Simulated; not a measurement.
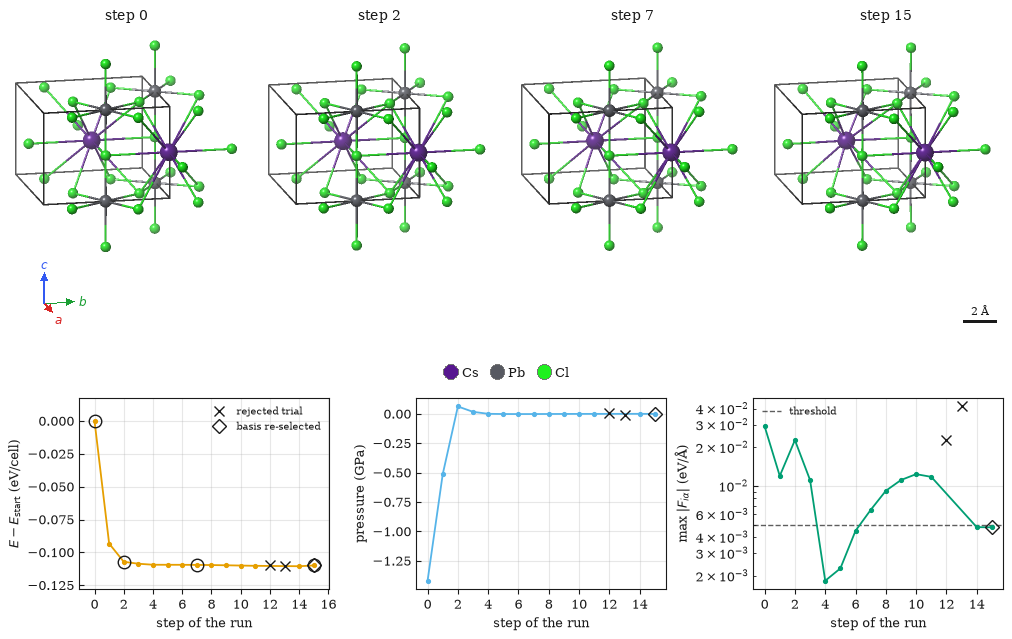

Frames of a relaxation of a crystal of CsPbCl$_{3}$ (built on the database structure type), marked on the history of the run. The picture is a ball-and-stick view of the cell of the calculation, reduced to other axes, seen slightly off an axis. Lengths and directions refer to the drawn axes.

Computed with DFT, PBEsol, plane waves, PAW.

The input:
```yaml
crystal:
  lattice:
    - [5.807721307, 0.0, 0.0]
    - [0.0, 5.6310401527, 5.6310408804]
    - [0.0, -5.6310401527, 5.6310408804]
  atoms:
    - { symbol: Cs, position: [0.5, 0.9930959828, 0.9930959828] }
    - { symbol: Cs, position: [0.5, 0.4920476284, 0.4920476284] }
    - { symbol: Pb, position: [0.0, 0.4929496117, 0.992758342] }
    - { symbol: Pb, position: [0.0, 0.992758342, 0.4929496117] }
    - { symbol: Cl, position: [0.0, 0.6840204682, 0.3014912042] }
    - { symbol: Cl, position: [0.5, 0.9929321655, 0.4925220217] }
    - { symbol: Cl, position: [0.5, 0.4925220217, 0.9929321655] }
    - { symbol: Cl, position: [0.0, 0.801809352, 0.801809352] }
    - { symbol: Cl, position: [0.0, 0.1843702335, 0.1843702335] }
    - { symbol: Cl, position: [0.0, 0.3014912042, 0.6840204682] }
kpoints:
  mp_grid: { grid: [4, 4, 4] }
hamiltonian:
  xc: pbesol
scf:
  occupations: { method: fermi_dirac, width: 0.02 }
relax:
  f_tol: 0.005
  cell: {}
```

Launched with:
```bash
dft run input.yaml --threads 2 --pin off --max-ram 20275MiB --backend cpu --events-out ev --progress --plain --runs-dir out
```

What happens along the run?

The energy falls by 0.110 eV per cell of the calculation in 12 accepted moves (15 points after the start). The largest force component goes from 0.029 to 0.0048 eV/Å. Pressure: −1.42 GPa at the start and 0.00 GPa at the end. The line search rejected the trial steps at points 12, 13 of the run, counted from 0. At 1 point the geometry stayed and the basis and grid were re-selected for the new cell (energy shift of 0.6 meV per cell of the calculation at most each time). The largest move relative to the cell is that of Cs2, 0.19 Å along [−1 −1 0]. By element the largest moves are Cs 0.19 Å, Cl 0.13 Å, Pb 0.02 Å. Cell: a = b 7.963 → 7.775 Å (−2.4 %), c 5.808 → 5.701 Å (−1.8 %). Volume −6.4 %. Among the contacts that change: Cs2–Cl6 3.975 → 3.720 Å, Cs2–Cl9 4.521 → 4.274 Å, Cs1–Cl6 3.977 → 3.817 Å, Cs2–Cl8 4.539 → 4.685 Å. Bond angles that change, for instance: Pb3–Cl8–Pb4 153.5° → 148.3°, Cs2–Cl10–Pb3 97.9° → 101.0°, Cs2–Cl6–Cs2 179.9° → 176.9°. The space group stays Amm2 (No. 38). Energy changes below include the shifts from bases selected anew. From step 0 to 2: volume −6.4 %, energy −0.107 eV per cell of the calculation. From step 2 to 7: Cl8 moves most (0.07 Å), volume −0.1 %, energy −2.4 meV per cell of the calculation. From step 7 to 15: Cs2 moves most (0.12 Å), energy −0.4 meV per cell of the calculation.

```
step  E − E(0), meV/atom  largest force component, eV/Å  pressure, GPa  volume, Å³/atom                      note
   0                0.00                         0.0291          -1.42           36.831                          
   1               -9.33                         0.0120          -0.51           35.326                          
   2              -10.72                         0.0227           0.06           34.477                          
   3              -10.86                         0.0111           0.02           34.487                          
   4              -10.94                         0.0018           0.00           34.450                          
   5              -10.94                         0.0023           0.00           34.439                          
   6              -10.94                         0.0045           0.00           34.435                          
   7              -10.95                         0.0065           0.00           34.430                          
   8              -10.96                         0.0092           0.00           34.428                          
   9              -10.98                         0.0111           0.00           34.427                          
  10              -11.00                         0.0123           0.00           34.430                          
  11              -11.02                         0.0118           0.00           34.435                          
  12              -10.97                         0.0227           0.01           34.524                  rejected
  13              -11.01                         0.0415          -0.01           34.476                  rejected
  14              -11.05                         0.0048           0.00           34.458                          
  15              -10.99                         0.0048           0.00           34.458  same geometry, new basis
```

Timing: the PBEsol relaxation behind this (10 atoms in its input) needed 2.8 min on 2 threads of AMD EPYC 7R13 (Zen 3), with a peak memory of 0.96 GiB. The host was shared with other jobs. The program was a development build.
